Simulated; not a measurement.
# Energy of AlCo along an even scaling of the cell

System: AlCo (2 atoms in the cell).
Method: Kohn-Sham DFT of a periodic cell, PBEsol with D3(BJ), all-electron LAPW, scalar-relativistic, spin-polarised.

The 7 runs differ only in the geometry, by an even scaling of the cell at fixed fractional positions. The structure derives from a Materials Project entry.

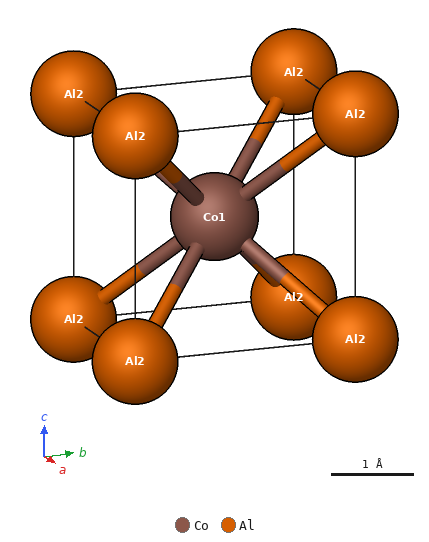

Figure 1. The structure of run 4 (ball-and-stick view of the cell of the calculation, seen slightly off an axis; atoms are numbered from 1 in the order of the input). An atom can appear more than once, as a periodic image.

## Input of run 4
```yaml
crystal:
  lattice:
    - [2.823896, -0.007087, 0.004059]
    - [-0.007087, 2.813157, 0.064131]
    - [0.004059, 0.064131, 2.822654]
  atoms:
    - { symbol: Co, position: [0.5, 0.5, 0.5], spin: 2.0 }
    - { symbol: Al, position: [0.0, 0.0, 0.0] }
kpoints:
  mp_grid: { grid: [9, 9, 9] }
scf:
  occupations: { method: fermi_dirac, width: 0.02 }
hamiltonian:
  xc: pbesol
  dispersion: d3bj
  pseudopotentials: { kind: all_electron, lapw: { basis_error: 0.001 } }
magnetization:
  spin_polarized: true
output:
  forces: true
  stress: true
  eigenvalues: true
```

Command:
```bash
dft run input.yaml --threads 2 --pin off --max-ram 6144MiB --backend cpu --events-out ev --progress --plain --runs-dir out
```

Lattice vectors (Å) and fractional positions of run 4:
```
   2.823896   -0.007087    0.004059
  -0.007087    2.813157    0.064131
   0.004059    0.064131    2.822654
Co  0.500000  0.500000  0.500000
Al  0.000000  0.000000  0.000000
```

Run 5 differs from it as follows:
```diff
-    - [2.823896, -0.007087, 0.004059]
-    - [-0.007087, 2.813157, 0.064131]
-    - [0.004059, 0.064131, 2.822654]
+    - [2.842597843, -0.0071339351, 0.0040858816]
+    - [-0.0071339351, 2.8317877218, 0.064555721]
+    - [0.0040858816, 0.064555721, 2.8413476176]
```

## Results, with one run withheld

| run | volume per atom (Å³) | free energy per atom, from the lowest run given (meV) | pressure (GPa) |
| --- | --- | --- | --- |
| 1 | 10.533 | 9.02 | 7.97 |
| 2 | 10.758 | 1.31 | 3.15 |
| 3 | 10.982 | 0.00 | −1.19 |
| 4 | 11.206 | 4.44 | −5.08 |
| 5 | 11.430 | ? | ? |
| 6 | 11.654 | 28.26 | −11.72 |
| 7 | 11.878 | 46.66 | −14.54 |

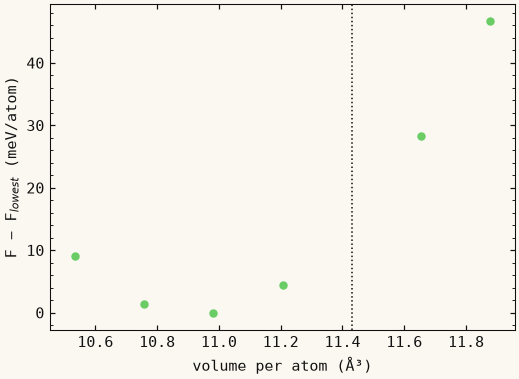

Figure 2. Free energy per atom of the runs given; the dotted line marks run 5.

Fit the runs given and predict run 5.

A cubic polynomial in V^(−2/3) (the Birch–Murnaghan form), fitted to the 6 runs given, misses them by at most 0.01 meV per atom. With x = V^(−2/3) − 0.20034 Å⁻², it reads F = 2.8758 − 2177.6 x + 3.8066e+05 x² + 1.5879e+05 x³ (meV per atom). At run 5 it gives 14.03 meV per atom, and the run itself gives 14.02. The slope of the fit gives a pressure −dF/dV of −8.58 GPa there, and the run prints −8.58 GPa. The fit has its minimum at 10.918 Å³ per atom, where V d²F/dV² gives 206 GPa. Cell shape and fractional positions are held, so this is the stiffness under even scaling; the relaxed bulk modulus wasn't computed.

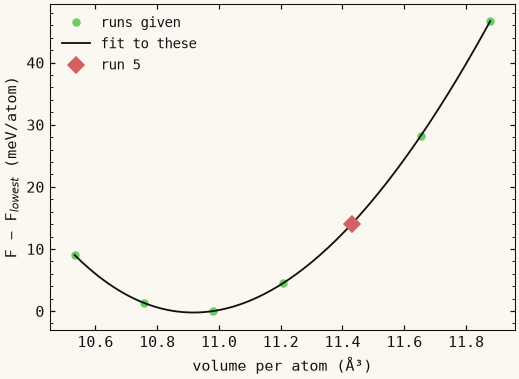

Figure 3. The fit and the withheld run.

## Output, shortened to warnings, some set-up lines, iterations and results (run 5)
```
WARN: the starting moments were not kept: the SCF closed with an absolute magnetisation of 1.2e-6 μB, where they sum to 2 μB in size (1 site). That is at most 0.1 of that sum. Measured as dr2_m measures the in/out step, that magnetisation stands 1.5e-13 eV from none, at or under the dr2_threshold of 1.0e-7 eV: it is no larger than a step whose dr2_m would equal this threshold. The system may hold …
Basis set: ecut = 276.46376236251433 eV, 251 PW (Γ), exchange–correlation at level 2
Symmetry: 2 space group operations
k-points: 365 of 729
Initial density: superposition of atomic densities (chi_scale 0.1, normalization cell)
[...]
SCF iter   1: F=—  HF=-44481.396644 eV  |F-HF|=—  |Δ(HF+E_count)|=         —  Δρ=6.38e-2 (↑4.49e-2 ↓6.38e-2)  dr2=4.14e-1  dr2_m=5.77e-1  M=0.307 μB ∫|m|=0.481 μB  β_m=0.30  …
SCF iter   2: F=—  HF=-44481.312583 eV  |F-HF|=—  |Δ(HF+E_count)|=   8.41e-2  Δρ=5.07e-2 (↑3.86e-2 ↓5.07e-2)  dr2=2.10e-1  dr2_m=3.94e-1  M=0.117 μB ∫|m|=0.288 μB  β_m=0.50  …
SCF iter   3: F=—  HF=-44481.936926 eV  |F-HF|=—  |Δ(HF+E_count)|=   6.24e-1  Δρ=2.36e-2 (↑2.36e-2 ↓2.25e-2)  dr2=6.74e-1  dr2_m=7.69e-4  M=-0.004 μB ∫|m|=0.030 μB  β_m=0.44  …
SCF iter   4: F=—  HF=-44481.047381 eV  |F-HF|=—  |Δ(HF+E_count)|=   8.90e-1  Δρ=1.56e-2 (↑1.34e-2 ↓1.56e-2)  dr2=2.21e-3  dr2_m=4.31e-2  M=-0.016 μB ∫|m|=0.019 μB  β_m=0.45  …
SCF iter   5: F=—  HF=-44481.033183 eV  |F-HF|=—  |Δ(HF+E_count)|=         —  Δρ=1.41e-3 (↑1.41e-3 ↓1.39e-3)  dr2=1.58e-3  dr2_m=8.38e-5  M=0.006 μB ∫|m|=0.037 μB  β_m=0.65  …
SCF iter   6: F=—  HF=-44481.035583 eV  |F-HF|=—  |Δ(HF+E_count)|=   2.40e-3  Δρ=4.35e-4 (↑4.35e-4 ↓2.41e-4)  dr2=3.97e-5  dr2_m=1.16e-5  M=0.002 μB ∫|m|=0.013 μB  β_m=0.75  …
SCF iter   7: F=—  HF=-44481.035808 eV  |F-HF|=—  |Δ(HF+E_count)|=   2.25e-4  Δρ=1.57e-4 (↑1.57e-4 ↓9.44e-5)  dr2=1.19e-6  dr2_m=3.31e-6  M=0.001 μB ∫|m|=0.005 μB  β_m=0.86  …
SCF iter   8: F=—  HF=-44481.035817 eV  |F-HF|=—  |Δ(HF+E_count)|=   9.23e-6  Δρ=5.87e-5 (↑3.77e-5 ↓5.87e-5)  dr2=1.91e-7  dr2_m=4.78e-7  M=0.000 μB ∫|m|=0.002 μB  β_m=0.89  …
SCF iter   9: F=—  HF=-44481.035817 eV  |F-HF|=—  |Δ(HF+E_count)|=   1.06e-7  Δρ=1.01e-5 (↑2.89e-6 ↓1.01e-5)  dr2=1.65e-8  dr2_m=7.79e-9  M=0.000 μB ∫|m|=0.000 μB  β_m=0.95  …
SCF iter  10: F=—  HF=-44481.035817 eV  |F-HF|=—  |Δ(HF+E_count)|=   4.09e-8  Δρ=7.49e-7 (↑7.49e-7 ↓6.65e-7)  dr2=2.16e-10  dr2_m=6.77e-11  M=0.000 μB ∫|m|=0.000 μB  β_m=0.94 …
SCF iter  11: F=—  HF=-44481.035817 eV  |F-HF|=—  |Δ(HF+E_count)|=  7.28e-12  Δρ=1.75e-7 (↑1.63e-7 ↓1.75e-7)  dr2=3.19e-11  dr2_m=1.09e-12  M=0.000 μB ∫|m|=0.000 μB  β_m=0.89 …
SCF iter  12: F=-44481.035817 eV  HF=-44481.035817 eV  |F-HF|=1.09e-10  |Δ(HF+E_count)|=  4.37e-11  Δρ=1.09e-7 (↑1.01e-7 ↓1.09e-7)  dr2=1.24e-11  dr2_m=4.16e-14  M=0.000 μB …
SCF 1 converged in 12 iterations: F = -44481.035817 eV  dr2 = 1.24e-11
WARN: the starting moments were not kept: the SCF closed with an absolute magnetisation of 1.2e-6 μB, where they sum to 2 μB in size (1 site). That is at most 0.1 of that sum. Measured as dr2_m measures the in/out step, that magnetisation stands 1.5e-13 eV from none, at or under the dr2_threshold …
SCF converged after 12 iterations
Magnetization: 0.0000 μB (14.0000 up, 14.0000 down)
Absolute magnetization: 0.0000 μB (∫|ρ↑−ρ↓|)
Spin contamination: 0.0000 ħ² per cell (⟨S²⟩ above its minimum at these occupations)
Per-site moments (μB) at R_I (Å): [(7.813343465556954e-7, 1.3036149763230835), (-4.6051217061915395e-8, 1.1110662040111177)]
Free energy (F): -44481.035817 eV
Harris-Foulkes:  -44481.035817 eV  (|F-HF|=1.09e-10)
Internal energy: -44481.035253 eV  (E = F + TS)
E sigma→0 (E₀):  -44481.035535 eV
Entropy (-TS):   -0.000564 eV (-0.282 meV/atom)
Fermi energy:    16.084700 eV
--- Per-component energies (eV) ---
  E_band       = -708.772730
  E_kinetic    = 45049.874213
  E_xc         = -2087.180055
  E_electrostatic = -87442.915214  (all electrons and nuclei)
  E_disp       = -0.814197  (pairwise vdW)
  E_smearing   = -0.000564  (= −TS)
  E_closure    = 0.000000  (closes the sum)
  E_atoms      = -44465.928208  (free atoms, spherical and without spin; not in F)
[...]
```

The program warns: starting moments were lost or changed.

Timing: 7 timed runs behind this (PBEsol+D3(BJ) single point; inputs of 2 atoms) needed 64 to 69 s of wall time each (median 66 s), on 2 threads of Arm Neoverse V1. The hosts were shared, and the program was a development build.
